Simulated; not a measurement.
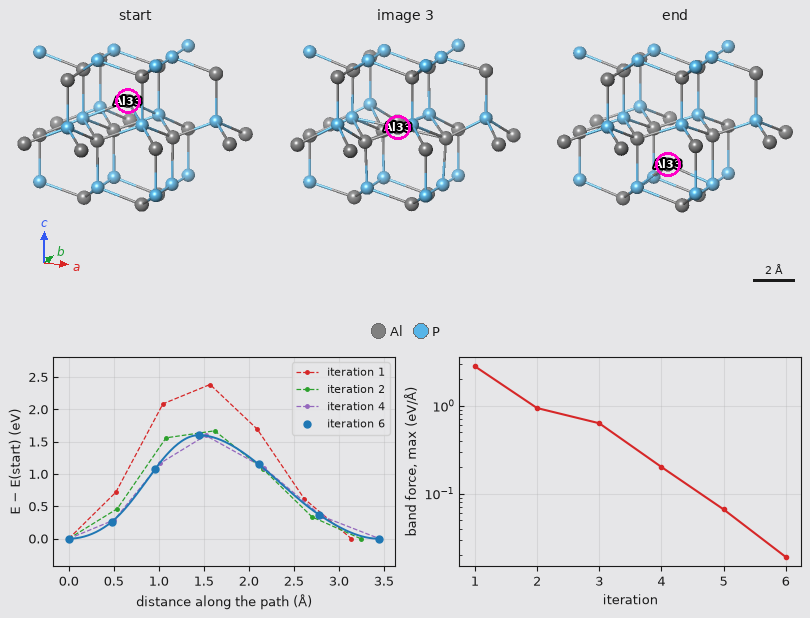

A nudged-elastic-band calculation for a defect cell of composition Al17P16 (33 atoms in the cell). Images are numbered from 0 (start) to 6 (end). The plot follows the band through its iterations. Style: ball-and-stick. Shown: the atoms within 5.8 Å of the middle of the path, slightly off an axis. The moving atom is ringed, with any periodic copies. Bonds to atoms that aren't drawn are left out.

Computed with DFT PBEsol, scalar-relativistic, plane waves, PAW. Settings: plane-wave cutoff 420 eV; k-point mesh 2 × 2 × 2; Gaussian smearing 0.02 eV; 5 movable images; climbing image.

Question: Did the band converge, and can the barrier be trusted?

Answer: The run is converged, with reservations. The band converged in 6 iterations. The largest component of the band force went from 2.8 to 0.019 eV/Å. The climbing image converged on the top of the path. Its curvatures weren't checked. The first iteration put the highest image at 2.39 eV. The barrier is about 1.60 eV in both directions, with image 3 at the top; the ends have the same energy.

Limits of the set-up: the k-point mesh may be coarse for a cell with partly filled bands; the periodic images lie only 7.7 Å apart, so the values are limited by the cell's size.

Cost: 3.7 min on 4 threads of INTEL(R) XEON(R) PLATINUM 8581C CPU @ 2.10GHz (Emerald Rapids) (shared host), peak memory 3.6 GiB.
